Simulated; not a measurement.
## Run report: In, band-structure calculation

- system: In (R-3m, 3 atoms in the cell)
- method: DFT, PBE, all-electron LAPW, scalar-relativistic, no spin polarisation

The structure derives from a Materials Project entry. Its volume is 1.04 times that of the source entry. It belongs to a series of runs on one base structure; here: volume scaled by 1.04. Figures and captions count atoms from 1; the log counts them from 0 in places.

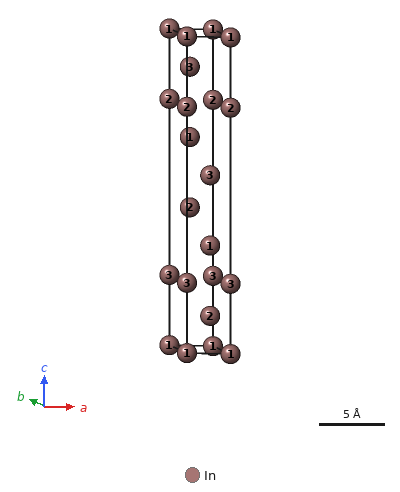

The input geometry (spheres-only view of the cell 3 times as large as that of the calculation, set on its symmetry axes, seen slightly off an axis; atoms are numbered from 1 in the order of the input).

### Summary

| quantity | value |
| --- | --- |
| outcome | converged |
| space group (tolerance 0.01 Å) | R-3m (166) |
| electrons in bands (core shells apart) | 63 |
| free energy | −480137.9088 eV |
| Fermi energy | 12.738 eV |
| pressure | 0.17 GPa |
| electronic character | metal |
| largest force (length of the vector) | 0.005 eV/Å |
| hardware | 1 thread of Arm Neoverse V2, 24 GiB of memory available, shared host |
| wall time | 2.7 min |
| peak memory | 1.2 GiB |

### Input file
```yaml
crystal:
  lattice:
    - [1.6916082417, 0.9766504737, 8.3154685732]
    - [-1.6916082417, 0.9766504737, 8.3154685732]
    - [0.0, -1.9533009474, 8.3154685732]
  atoms:
    - { symbol: In, position: [0.0, 0.0, 0.0] }
    - { symbol: In, position: [0.77801224, 0.77801224, 0.77801224] }
    - { symbol: In, position: [0.22198776, 0.22198776, 0.22198776] }
kpoints:
  mp_grid: { grid: [14, 14, 14] }
  band_path:
    path:
      - [0.0, 0.0, 0.0]
      - [0.5, 0.5, 0.5]
      - [0.824137023, 0.175862977, 0.5]
      - [0.5, -0.175862977, 0.175862977]
      - [0.5, 0.0, 0.0]
      - [0.0, 0.0, 0.0]
      - [0.3379314885, -0.3379314885, 0.0]
      - [0.6620685115, 0.0, 0.3379314885]
      - [0.5, 0.0, 0.5]
    npoints: 5
scf:
  occupations: { method: fermi_dirac, width: 0.05 }
hamiltonian:
  xc: pbe
  pseudopotentials: { kind: all_electron, lapw: { basis_error: 0.0005 } }
output:
  forces: true
  stress: true
  eigenvalues: true
```

Command:
```bash
dft run input.yaml --threads 1 --pin off --max-ram 6144MiB --backend cpu --events-out ev --progress --plain --runs-dir out
```

### What the program printed
```
LAPW: plane waves up to 6.781 Å⁻¹, error target 5.0e-4 eV per atom; small_component_spin mean_spin; In in spheres of 1.691 Å, 21 of its electrons in bands, Dirac shells [] (how accurate: hamiltonian.pseudopotentials.lapw.basis_error, Limitations)
Engine: dft, aarch64-unknown-linux-gnu
Pseudopotentials: kind: all_electron
Pseudopotential: In, LAPW, valence charge 21, lapw/all_electron/scalar/gaussian/In, Koelling and Harmon's equation, gaussian nucleus
Functional definition: PBE
  parameter kappa = 0.804
  parameter beta = 0.06672455060314922
  exchange = pbe_x(kappa = kappa, mu = beta*pi^2/3)
  correlation = pbe_c(beta = beta)
Crystal: 3 atoms, lattice volume = 82.428 Å³
Basis set: ecut = 175.172964825417 eV, 443 PW (Γ), FFT grids on a1−a3, a2−a3, a3, exchange–correlation at level 2
Bands: 38, of which v1, the nominal top of the filled ones, is band 32 counted from 1 (31 counted from 0)
Symmetry: 12 space group operations
Space group: R-3m (ITA 166), of the structure as read, at distance tolerance 4.4e-5 Å
k-points: 288 of 2744
Non-local potential: In, projectors of the file, none
Initial density: superposition of atomic densities (chi_scale 0.1, normalization cell)
Initial wavefunctions: plane waves of lowest kinetic energy (no species holds an atomic orbital)
Functional: x = pbe(κ = 0.804, μ = 0.2195149727645171), c = pbe(β = 0.06672455060314922)
iter 1 solved again at ethr=2.29e-5 eV; its pass at ethr=1.00e-1 eV (dr2=1.44e-2 eV) is discarded
SCF iter   1: F=—  HF=-480137.983815 eV  |F-HF|=—  |Δ(HF+E_count)|=         —  Δρ=4.91e-3  dr2=1.46e-2  ethr=2.29e-5  ⟨swp⟩=3.5  Hψ=77082  notcnv=0
preconditioner: auto → Kerker (q_TF=auto, 2.609 Å⁻¹)  [metal: Δε(μ)=0.002 eV  Ē_g=15.621 eV  σ=0.050 eV  W_gap=0.01  n_scr=30 (ndim 8)  ℏωp=25.5 eV  f_vac=0.000  D(μ)=1.61/eV (n_scr^D=4)]
SCF iter   2: F=—  HF=-480137.913650 eV  |F-HF|=—  |Δ(HF+E_count)|=   7.02e-2  Δρ=2.76e-3  dr2=5.91e-3  ethr=2.29e-5  ⟨swp⟩=2.0  Hψ=33707  notcnv=0
SCF iter   3: F=—  HF=-480137.909000 eV  |F-HF|=—  |Δ(HF+E_count)|=   4.65e-3  Δρ=1.85e-3  dr2=3.11e-3  ethr=9.39e-6  ⟨swp⟩=2.0  Hψ=33646  notcnv=0
SCF iter   4: F=—  HF=-480137.908599 eV  |F-HF|=—  |Δ(HF+E_count)|=   4.02e-4  Δρ=8.15e-4  dr2=8.06e-4  ethr=4.94e-6  ⟨swp⟩=2.0  Hψ=33646  notcnv=0
iter 5 solved again at ethr=1.02e-7 eV; its pass at ethr=1.28e-6 eV (dr2=6.43e-5 eV) is discarded
SCF iter   5: F=—  HF=-480137.908810 eV  |F-HF|=—  |Δ(HF+E_count)|=   2.11e-4  Δρ=2.13e-4  dr2=6.43e-5  ethr=1.02e-7  ⟨swp⟩=2.0  Hψ=56059  notcnv=0
SCF iter   6: F=—  HF=-480137.908815 eV  |F-HF|=—  |Δ(HF+E_count)|=   5.72e-6  Δρ=4.46e-5  dr2=2.58e-6  ethr=1.02e-7  ⟨swp⟩=2.0  Hψ=33645  notcnv=0
SCF iter   7: F=—  HF=-480137.908816 eV  |F-HF|=—  |Δ(HF+E_count)|=   3.64e-7  Δρ=1.18e-5  dr2=1.77e-7  ethr=4.10e-9  ⟨swp⟩=2.0  Hψ=33646  notcnv=0
SCF iter   8: F=—  HF=-480137.908816 eV  |F-HF|=—  |Δ(HF+E_count)|=   6.90e-8  Δρ=5.92e-6  dr2=2.39e-7  ethr=2.81e-10  ⟨swp⟩=2.1  Hψ=33667  notcnv=0
SCF iter   9: F=-480137.908816 eV  HF=-480137.908816 eV  |F-HF|=3.91e-8  |Δ(HF+E_count)|=   8.75e-8  Δρ=2.91e-6  dr2=4.25e-8  ethr=2.81e-10  ⟨swp⟩=2.0  Hψ=33645  notcnv=0
SCF 1 converged in 9 iterations: F = -480137.908816 eV  dr2 = 4.25e-8
NSCF: frozen V_eff on 41 k-points
SCF converged after 9 iterations
Free energy (F): -480137.908816 eV
Harris-Foulkes:  -480137.908816 eV  (|F-HF|=3.91e-8)
Internal energy: -480137.895650 eV  (E = F + TS)
E sigma→0 (E₀):  -480137.902233 eV
Entropy (-TS):   -0.013166 eV (-4.389 meV/atom)
Fermi energy:    12.738436 eV
--- Per-component energies (eV) ---
  E_band       = -1690.144801
  E_kinetic    = 503961.380708
  E_xc         = -13058.081555
  E_electrostatic = -971041.194803  (all electrons and nuclei)
  E_smearing   = -0.013166  (= −TS)
  E_closure    = 0.000000  (closes the sum)
  E_atoms      = -480130.278485  (free atoms, spherical and without spin; not in F)
  Σ components = -480137.908816   (vs F -480137.908816, Δ=0.00e0)
  Basis errors (estimates in eV, not in F): energy 8.9e-5 per atom: plane waves 8.8e-5 (6.2e-5 summed), levels above the bands 1.6e-46, relativity 2.9e-9, radial functions 2.0e-6, core shells 2.8e-10; eigenvalues (radial functions only) 6.8e-7; not estimated: angular momenta, meshes, grids; target (lapw.basis_error) 5.0e-4; muffin-tin radii In 1.691 Å
--- Forces (eV/Å), atoms counted from 1 ---
  atom   1  In    -0.00000000    -0.00000000     0.00000000
  atom   2  In    -0.00000000    -0.00000000    -0.00457051
  atom   3  In     0.00000000     0.00000000     0.00457051
  max |Σ_I F_I| component: 4.31e-32 eV/Å
--- Stress (GPa, compression-positive) ---
        0.101981      -0.000000       0.000000
       -0.000000       0.101981      -0.000000
        0.000000      -0.000000       0.296261
  P = ⅓ Tr σ = 0.1667 GPa (1.667 kbar)
--- Band table (eV; the first three rows and the last of 288) ---
  k-point 0: bands = ["-102.7178", "-102.7140", "-102.7138", "-61.1991", "-61.1953", "-61.1953", "-61.1938", "-61.1925", "-61.1925", "-61.1919", "-61.1919", "-61.1904", "-1.9094", "-1.9069", "-1.8761", "-1.8695", "-1.8695", "-1.8502", "-1.8502", "-1.8396", "-1.8396", "-1.7549", "-1.7549", "-1.6380", "-1.6380", "-1.6302", "-1.6302", "3.4994", "5.8603", "5.8853", "13.1871", "13.2063", "21.1805", "21.1805", "21.2610", "21.2610", "22.6435", "22.6435"]
  k-point 1: bands = ["-102.7178", "-102.7140", "-102.7138", "-61.1991", "-61.1955", "-61.1953", "-61.1938", "-61.1927", "-61.1925", "-61.1921", "-61.1920", "-61.1904", "-1.9061", "-1.9051", "-1.8759", "-1.8710", "-1.8582", "-1.8444", "-1.8378", "-1.8374", "-1.8288", "-1.7600", "-1.7580", "-1.6501", "-1.6375", "-1.6339", "-1.6298", "3.5964", "5.8565", "6.0848", "13.0660", "13.5100", "19.8155", "20.4011", "20.5692", "20.9592", "22.0095", "22.6536"]
  k-point 2: bands = ["-102.7178", "-102.7139", "-102.7138", "-61.1990", "-61.1962", "-61.1955", "-61.1936", "-61.1933", "-61.1927", "-61.1927", "-61.1921", "-61.1905", "-1.9207", "-1.9065", "-1.8729", "-1.8581", "-1.8377", "-1.8309", "-1.8231", "-1.8042", "-1.7994", "-1.7699", "-1.7595", "-1.6723", "-1.6489", "-1.6365", "-1.6285", "3.8889", "6.0376", "6.4905", "13.1199", "13.9928", "17.7084", "18.5769", "19.6767", "20.1476", "20.7324", "21.8131"]
  k-point 287: bands = ["-102.7178", "-102.7140", "-102.7138", "-61.1993", "-61.1953", "-61.1953", "-61.1931", "-61.1924", "-61.1924", "-61.1919", "-61.1919", "-61.1909", "-1.9257", "-1.8857", "-1.8798", "-1.8689", "-1.8689", "-1.8517", "-1.8517", "-1.8424", "-1.8424", "-1.7198", "-1.7198", "-1.7016", "-1.7016", "-1.5980", "-1.5980", "4.0748", "4.0965", "8.3824", "9.5335", "18.3179", "18.3638", "20.7818", "20.7818", "22.1051", "22.1051", "22.2433"]
```

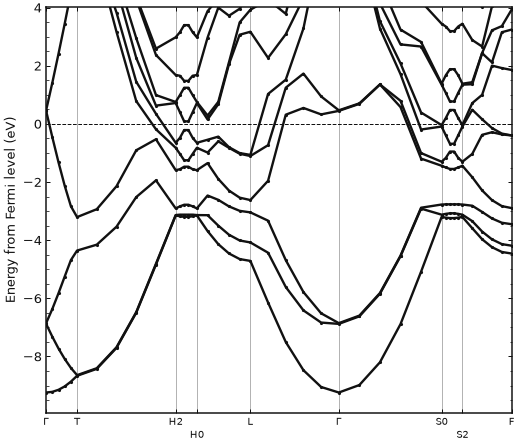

Band structure along Γ–T–H2–H0–L–Γ–S0–S2–F, with energies from the Fermi level. Bands cross the Fermi level: a metal at this level of theory.
